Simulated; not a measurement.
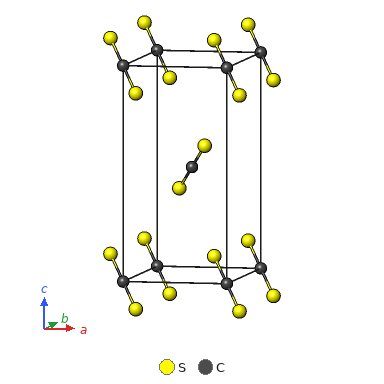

System: CS₂, space group Cmce (No. 64). The picture shows the cell.

Input of the run:
```
crystal:
  lattice:
    - [3.645788, -2.994314, 0.0]
    - [3.645788, 2.994314, 0.0]
    - [0.0, 0.0, 9.851257]
  atoms:
    - { symbol: S, position: [0.181521, 0.818479, 0.886867] }
    - { symbol: S, position: [0.318479, 0.681521, 0.386867] }
    - { symbol: S, position: [0.681521, 0.318479, 0.613133] }
    - { symbol: S, position: [0.818479, 0.181521, 0.113133] }
    - { symbol: C, position: [0.5, 0.5, 0.5] }
    - { symbol: C, position: [0.0, 0.0, 0.0] }
hamiltonian:
  xc: pbe
  pseudopotentials: { kind: paw }
kpoints:
  mp_grid: { grid: [6, 6, 4] }
scf:
  occupations: { method: fixed }
output:
  eigenvalues: true
dielectric:
  method: response
```

Run as:
```bash
dft run input.yaml --threads 2 --pin off --max-ram 5632MiB --backend cpu --events-out ev --progress --plain --runs-dir out
```

Method: Born effective charges by linear response at the zone centre, in units of the proton charge, Cartesian axes of the given cell; plane-wave DFT, no spin polarisation. Level: PBE.

```tsv
setting	value
k mesh	6×6×4
occupations	fixed
potentials	built-in PAW
wave cutoff	420 eV
density cutoff	1680 eV
program settings	xc grid level 2, xc grid task field_response
```

Describe the result: the mean Born effective charge of each atom. The cases: S 1; S 2; S 3; S 4; C 1; C 2.

C 1 and C 2 share the largest size, 0.83 e, and the charges add up to 0.00 e. C 1 and C 2 are equally anisotropic; for C 1: its diagonal components run from −0.27 to 1.70 e.

```tsv
atom	mean Born effective charge (e)	Born charge xx (e)	Born charge zz (e)
S 1	-0.41	0.136	-0.850
S 2	-0.41	0.136	-0.850
S 3	-0.41	0.136	-0.850
S 4	-0.41	0.136	-0.850
C 1	0.83	-0.272	1.699
C 2	0.83	-0.272	1.699
```

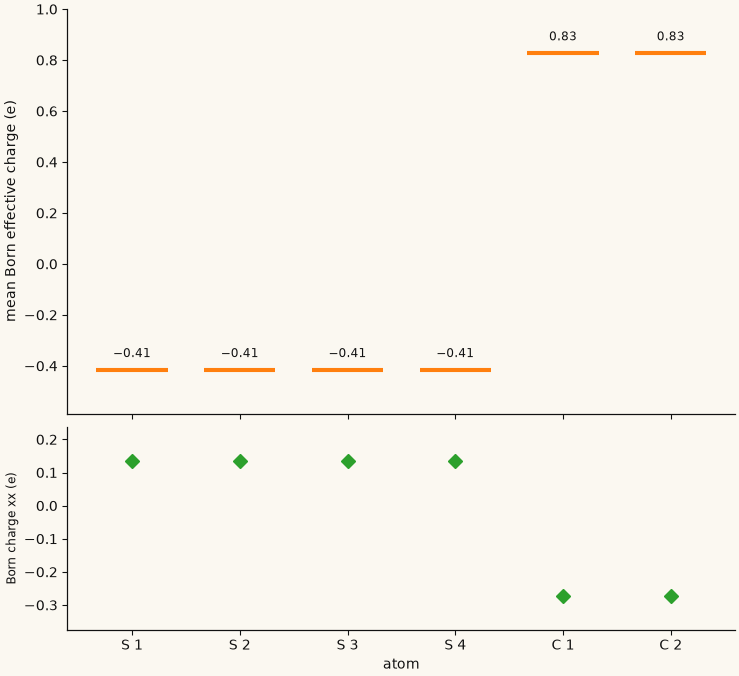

Run time: the run behind this (6 atoms in its input) took 32 s of wall time on 2 threads of AMD EPYC 9R45 (Zen 5), with a peak memory of 1.5 GiB. The host was shared, and the program was a development build.
